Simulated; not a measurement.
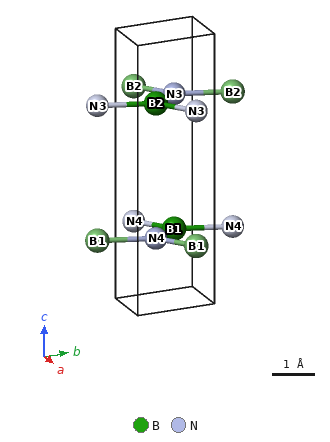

Fig. 1: The structure (ball-and-stick view of the cell of the calculation, seen slightly off an axis; neighbours outside the cell are drawn fainter; atoms are numbered from 1 in the order of the input). Near neighbours in the crystal (not all of them lie inside the picture): B has 3 N at 1.45 Å; N has 3 B at 1.45 Å.

# What a change does: single-point calculation on BN

System: BN (4 atoms in the cell).
Method of the first run: DFT, PBEsol, plane waves, PAW, no spin polarisation.

The structure derives from an entry of the Crystallography Open Database. Text and figures count atoms from 1; the logs count them from 0 in places.

## The input, the first run
```yaml
crystal:
  lattice:
    - [2.5064254139, 0.0, 0.0]
    - [-1.2532127069, 2.1706280811, 0.0]
    - [0.0, 0.0, 6.6141239161]
  atoms:
    - { symbol: B, position: [0.3333333333, 0.6666666667, 0.25] }
    - { symbol: B, position: [0.6666666667, 0.3333333333, 0.75] }
    - { symbol: "N", position: [0.3333333333, 0.6666666667, 0.75] }
    - { symbol: "N", position: [0.6666666667, 0.3333333333, 0.25] }
basis:
  ecutwfc: 420
  ecutrho_ratio: 12
kpoints:
  mp_grid: { grid: [12, 12, 4] }
hamiltonian:
  xc: pbesol
scf:
  occupations: { method: gaussian, width: 0.02 }
output:
  forces: true
  eigenvalues: true
  stress: true
```

Command:
```bash
dft run input.yaml --threads 1 --pin off --max-ram 2560MiB --backend cpu --events-out ev --progress --plain --runs-dir out
```

Hardware: 1 thread of Intel Xeon @ 2.50GHz (Skylake/Cascade Lake), 12 GiB of memory available, shared host.

## Output, shortened to warnings, some set-up lines, iterations and results (the first run)
```
Basis set: ecut = 420 eV, 713 PW (Γ), exchange–correlation on 60×60×160 points (8 copies of the dense FFT grid, shifted against one another)
Symmetry: 24 space group operations
k-points: 57 of 576
Initial density: superposition of atomic densities (neutral atoms: chi_scale 0, normalization atom), corrected by the library's trained network
[...]
SCF iter   1: F=—  HF=-1067.558939 eV  |F-HF|=—  |Δ(HF+E_count)|=         —  Δρ=8.64e-3  dr2=2.41e-2  ethr=1.77e-3  ⟨swp⟩=6.2  Hψ=4258  notcnv=0
SCF iter   2: F=—  HF=-1067.553046 eV  |F-HF|=—  |Δ(HF+E_count)|=   5.89e-3  Δρ=3.07e-3  dr2=2.36e-3  ethr=1.51e-4  ⟨swp⟩=2.6  Hψ=1756  notcnv=0
SCF iter   3: F=—  HF=-1067.552477 eV  |F-HF|=—  |Δ(HF+E_count)|=   5.69e-4  Δρ=8.59e-4  dr2=1.65e-4  ethr=1.47e-5  ⟨swp⟩=2.1  Hψ=1264  notcnv=0
SCF iter   4: F=—  HF=-1067.552550 eV  |F-HF|=—  |Δ(HF+E_count)|=   7.33e-5  Δρ=1.38e-4  dr2=3.03e-6  ethr=1.03e-6  ⟨swp⟩=2.8  Hψ=1190  notcnv=0
SCF iter   5: F=—  HF=-1067.552555 eV  |F-HF|=—  |Δ(HF+E_count)|=   4.99e-6  Δρ=1.49e-5  dr2=3.71e-8  ethr=1.90e-8  ⟨swp⟩=2.2  Hψ=1050  notcnv=0
SCF iter   6: F=-1067.552555 eV  HF=-1067.552555 eV  |F-HF|=9.42e-10  |Δ(HF+E_count)|=   6.42e-8  Δρ=1.15e-6  dr2=2.68e-10  ethr=2.32e-10  ⟨swp⟩=2.3  Hψ=2577  notcnv=0
SCF 1 converged in 6 iterations: F = -1067.552555 eV  dr2 = 2.68e-10
SCF converged after 6 iterations
Free energy (F): -1067.552555 eV
Harris-Foulkes:  -1067.552555 eV  (|F-HF|=9.42e-10)
Internal energy: -1067.552555 eV  (E = F + TS)
E sigma→0 (E₀):  -1067.552555 eV
Fermi energy:    6.767408 eV
--- Per-component energies (eV) ---
  E_band       = -38.684219
  E_kinetic    = 365.304508
  E_local      = -686.325497  (includes V_loc(G=0)·N_el)
  E_nonlocal   = 115.939042
  E_hartree    = 219.803069
  E_xc         = -182.397405
  E_vxc        = -227.295488  (∫ρ·V_xc dr)
  E_paw        = -397.825161  (= ΣΔE_a)
  E_vpaw       = -45.913116  (= ΣTr[D̂ρ^β])
  E_aug_tail   = -0.000000  (compensation charges beyond the density's cutoff)
  E_ewald      = -502.136730
  E_core_change = 0.085620  (= ΣΔE_core)
  E_smearing   = -0.000000  (= −TS)
  E_closure    = -0.000000  (closes the sum)
  Σ components = -1067.552555   (vs F -1067.552555, Δ=0.00e0)
--- Forces (eV/Å), atoms counted from 1 ---
  atom   1  B      0.00000000    -0.00000000     0.00000000
  atom   2  B     -0.00000000     0.00000000     0.00000000
  atom   3  N      0.00000000    -0.00000000     0.00000000
  atom   4  N     -0.00000000     0.00000000     0.00000000
  max |Σ_I F_I| component: 1.20e-16 eV/Å
--- Stress (GPa, compression-positive) ---
       -0.805590      -0.000000       0.000000
       -0.000000      -0.805590       0.000000
        0.000000       0.000000       0.989928
  P = ⅓ Tr σ = -0.2071 GPa (-2.071 kbar)
```

The input of the second run differs as follows (lines with − go, lines with + come):
```diff
-  ecutwfc: 420
-  ecutrho_ratio: 12
+  ecutwfc: "400 eV"
-  xc: pbesol
+  xc: r2scan
```

What does this change do to the results?

The total energies belong to different methods, so their difference says nothing on which is more stable or more accurate. The gap on the mesh goes from 4.17 to 4.82 eV. The pressure goes from −0.21 to −1.26 GPa. The functional changes from PBEsol to r2SCAN. The SCF takes 7 iterations against 6. The plane waves at Γ go from 713 to 639.

## Output, shortened to warnings, some set-up lines, iterations and results (the second run)
```
Warning: basis.ecutwfc = 400 eV is below the records' recommended 500 eV, and the density's cutoff is lower with it unless basis.ecutrho_ratio is high enough to keep the records' density cutoff: compare with a run at a higher cutoff
Basis set: ecut = 400 eV, 639 PW (Γ), exchange–correlation on 72×72×180 points (64 copies of the dense FFT grid, shifted against one another)
Symmetry: 24 space group operations
k-points: 57 of 576
Initial density: superposition of atomic densities (neutral atoms: chi_scale 0, normalization atom), corrected by the library's trained network
[...]
SCF iter   1: F=—  HF=-1088.091526 eV  |F-HF|=—  |Δ(HF+E_count)|=         —  Δρ=8.79e-3  dr2=1.97e-2  dr2_τ=6.80e-1  ethr=1.77e-3  ⟨swp⟩=6.4  Hψ=4358  notcnv=0
SCF iter   2: F=—  HF=-1088.222230 eV  |F-HF|=—  |Δ(HF+E_count)|=   1.31e-1  Δρ=5.20e-3  dr2=4.24e-3  dr2_τ=3.38e-4  ethr=1.23e-4  ⟨swp⟩=2.6  Hψ=1892  notcnv=0
SCF iter   3: F=—  HF=-1088.221874 eV  |F-HF|=—  |Δ(HF+E_count)|=   3.56e-4  Δρ=8.48e-4  dr2=2.00e-4  dr2_τ=9.44e-5  ethr=2.65e-5  ⟨swp⟩=3.0  Hψ=1364  notcnv=0
SCF iter   4: F=—  HF=-1088.221850 eV  |F-HF|=—  |Δ(HF+E_count)|=   2.41e-5  Δρ=2.85e-4  dr2=2.12e-5  dr2_τ=1.72e-6  ethr=1.25e-6  ⟨swp⟩=2.0  Hψ=1080  notcnv=0
SCF iter   5: F=—  HF=-1088.221844 eV  |F-HF|=—  |Δ(HF+E_count)|=   6.58e-6  Δρ=1.03e-4  dr2=2.42e-6  dr2_τ=2.46e-7  ethr=1.32e-7  ⟨swp⟩=2.0  Hψ=1109  notcnv=0
SCF iter   6: F=—  HF=-1088.221844 eV  |F-HF|=—  |Δ(HF+E_count)|=   4.47e-7  Δρ=4.19e-5  dr2=4.45e-7  dr2_τ=8.88e-9  ethr=1.51e-8  ⟨swp⟩=2.0  Hψ=1024  notcnv=0
SCF iter   7: F=-1088.221844 eV  HF=-1088.221844 eV  |F-HF|=5.55e-10  |Δ(HF+E_count)|=   1.83e-8  Δρ=5.85e-6  dr2=6.95e-9  dr2_τ=3.52e-10  ethr=6.25e-10  ⟨swp⟩=5.4  Hψ=3107  …
SCF 1 converged in 7 iterations: F = -1088.221844 eV  dr2 = 6.95e-9
SCF converged after 7 iterations
Free energy (F): -1088.221844 eV
Harris-Foulkes:  -1088.221844 eV  (|F-HF|=5.55e-10)
Internal energy: -1088.221844 eV  (E = F + TS)
E sigma→0 (E₀):  -1088.221844 eV
Fermi energy:    6.913591 eV
--- Per-component energies (eV) ---
  E_band       = -47.208896
  E_kinetic    = 367.029349
  E_local      = -687.323912  (includes V_loc(G=0)·N_el)
  E_nonlocal   = 113.755606
  E_hartree    = 222.077337
  E_xc         = -181.991868
  E_vxc        = -252.355323  (∫ρ·V_xc dr)
  E_paw        = -419.535793  (= ΣΔE_a)
  E_vpaw       = -46.893287  (= ΣTr[D̂ρ^β])
  E_aug_tail   = 0.000181  (compensation charges beyond the density's cutoff)
  E_vtau       = 14.424706  (kinetic-family band-sum trace: ∫τ·v_τ [+ j·A + Jᵃ·Aᵃ] dr)
  E_ewald      = -502.136730
  E_core_change = -0.096013  (= ΣΔE_core)
  E_smearing   = -0.000000  (= −TS)
  E_closure    = -0.000000  (closes the sum)
  Σ components = -1088.221844   (vs F -1088.221844, Δ=0.00e0)
--- Forces (eV/Å), atoms counted from 1 ---
  atom   1  B      0.00000000    -0.00000000     0.00000000
  atom   2  B     -0.00000000     0.00000000     0.00000000
  atom   3  N      0.00000000    -0.00000000     0.00000000
  atom   4  N     -0.00000000     0.00000000     0.00000000
  max |Σ_I F_I| component: 1.39e-16 eV/Å
--- Stress (GPa, compression-positive) ---
       -2.408396       0.000000       0.000000
       -0.000000      -2.408396       0.000000
        0.000000       0.000000       1.025940
  P = ⅓ Tr σ = -1.2636 GPa (-12.636 kbar)
```

## The two runs side by side

```tsv
quantity	the first run	the second run
outcome	converged	converged
free energy per atom (eV)	−266.8881	−272.0555
gap on the mesh (eV)	4.17	4.82
pressure (GPa)	−0.21	−1.26
largest force (eV/Å)	0.000	0.000
SCF iterations	6	7
irreducible k-points	57	57
plane waves at Γ	713	639
wall time (shared host)	1.9 s	2.9 s
```

For the second run: These settings are looser than, or depart from, a standard set-up, so the numbers are not reference values for this system. Warnings: the cutoff is below the recommended one.
